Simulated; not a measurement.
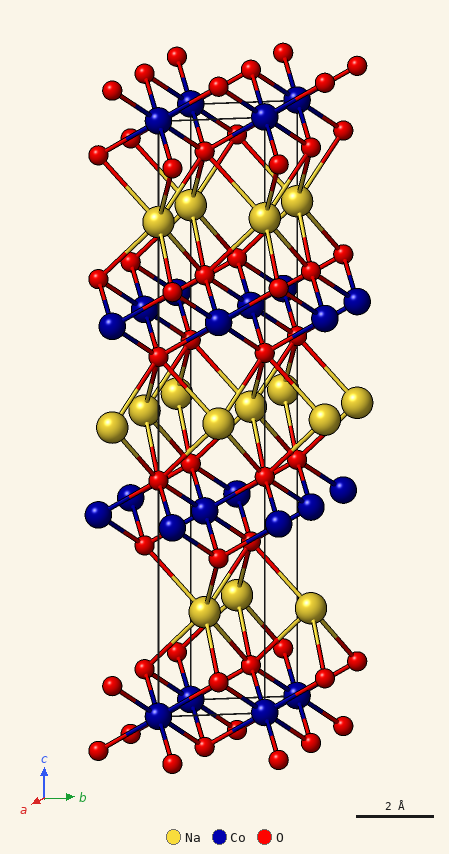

This ball-and-stick model is shown slightly off an axis. The lines enclose the conventional unit cell; boundary atoms appear with their images. Every bond is drawn to its end, so some atoms lie outside the box.

NaCoO2, space group R3m (No. 160), a = 2.865 Å, b = 2.865 Å, c = 15.867 Å, α = 90.00°, β = 90.00°, γ = 120.00°. Starting structure: a structure listed in the Materials Project. Earlier steps of the study may have refined or changed the cell and positions. It went into a calculation with the program.

This one geometry was computed with an electronic-structure code (DFT, plane waves, PAW) at six levels of theory: LDA, HSE06, LC-wPBE, PBE, dielectric-dependent PBE0 (fraction 1/eps_inf of PBE) and PBE0. It was relaxed beforehand with r2SCAN.

Which level gives the highest pressure at this volume, and what does that say about its equilibrium volume?

Highest: PBE (6.3 GPa), which points to the largest equilibrium volume. Lowest, with the smallest volume: LDA (-8.3 GPa). Levels within 0.5 GPa of each other can't be told apart.

How does the band gap change with the level of theory?

LDA: a gap of 0.73 eV, indirect; PBE: a gap of 1.03 eV, indirect; dielectric-dependent PBE0 (fraction 1/eps_inf of PBE): a gap of 3.04 eV, indirect; HSE06: a gap of 4.08 eV, indirect; PBE0: a gap of 4.86 eV, indirect; LC-wPBE: a gap of 9.45 eV, indirect.

Collect the results in a table.

| level | cutoff (eV) | k-mesh of the run's cell | gap (eV) | pressure (GPa) |
| --- | --- | --- | --- | --- |
| LDA | 420 | 10×10×10 | 0.73 | -8.3 |
| HSE06 | 420 | 8×8×8 | 4.08 | -1.5 |
| LC-wPBE | 420 | 8×8×8 | 9.45 | -4.2 |
| PBE | 420 | 10×10×10 | 1.03 | 6.3 |
| dielectric-dependent PBE0 (fraction 1/eps_inf of PBE) | 420 | 8×8×8 | 3.04 | 1.8 |
| PBE0 | 420 | 8×8×8 | 4.86 | -1.5 |

Gaps are taken on the k-mesh or band path of each run.

Time and hardware: 6 timed runs behind this (inputs of 4 atoms) needed 1.8 s to 2.1 min of wall time each (median 91 s), on 2 threads of AMD EPYC 9R45 (Zen 5). Among them: LDA single point, 1.8 s; PBE band structure, 2.2 s; LC-wPBE single point, 60 s; PBE0 single point, 2 min; HSE06 single point, 2.1 min. Launch command: `dft run input.yaml --threads 2 --pin off --max-ram 2211MiB --backend cpu --events-out ev --progress --plain --runs-dir out`. The times give a sense of scale, and aren't a controlled comparison. The hosts were shared, and the program was a development build.
